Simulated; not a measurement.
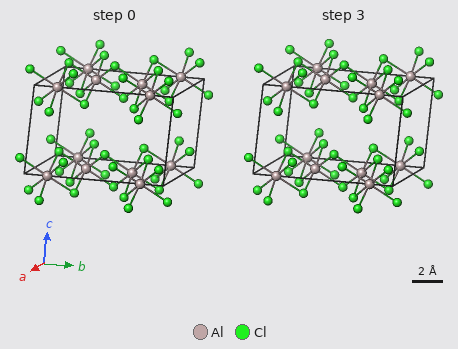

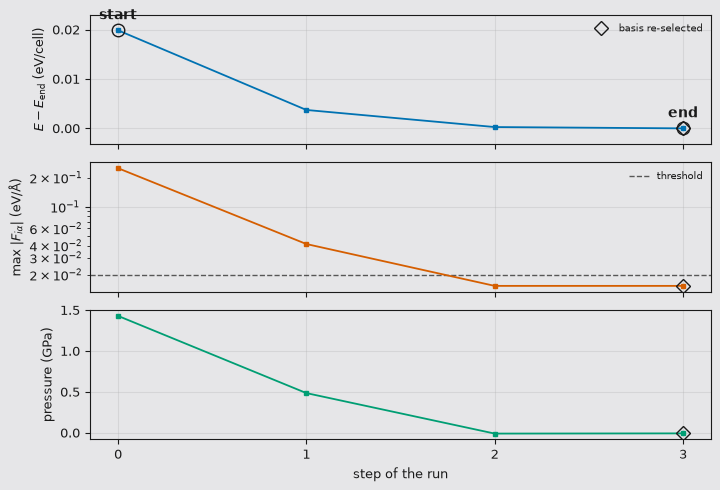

First and last geometry of a relaxation of a crystal of AlCl$_{3}$ (set up in C2/m), with the history of the run. The picture is a ball-and-stick view of the conventional cell (2 times the calculation's cell), seen slightly off an axis. Lengths and directions refer to the drawn axes.

These are results of an electronic-structure code, DFT PBE+D3(BJ), scalar-relativistic, plane waves, PAW, not measurements. Settings: plane-wave cutoff 420 eV; k-point mesh 4 × 4 × 4; occupations gaussian; smearing width 0.02 eV; no spin polarisation; cell and atoms relaxed; force threshold 0.02 eV/Å; at most 70 steps.

> Did the run converge, and what did it change?

It converged. After 2 accepted moves (3 points after the start) the energy has fallen by 19.9 meV per cell of the calculation. The largest force component goes from 0.25 to 0.015 eV/Å. Pressure: 1.43 GPa at the start and −0.01 GPa at the end. The SCF was repeated once at an unchanged geometry on a basis and grid sized afresh for the cell, which shifted the energy by 0.3 meV per cell of the calculation at most. The largest moves relative to the cell, 0.009 Å, are those of Cl atoms. Largest moves by element: Cl 0.009 Å, Al 0.002 Å. Cell: a 5.914 → 5.942 Å (+0.5 %), b 10.234 → 10.288 Å (+0.5 %), c 6.148 → 6.198 Å (+0.8 %). Volume +1.8 %. Some distances before and after: Al–Cl 2.310 → 2.331 Å. The space group stays C2/m (No. 12). The run took 14 s on 2 threads of Intel(R) Xeon(R) Platinum 8488C (Sapphire Rapids), with other jobs on the host, peak memory 0.54 GiB.
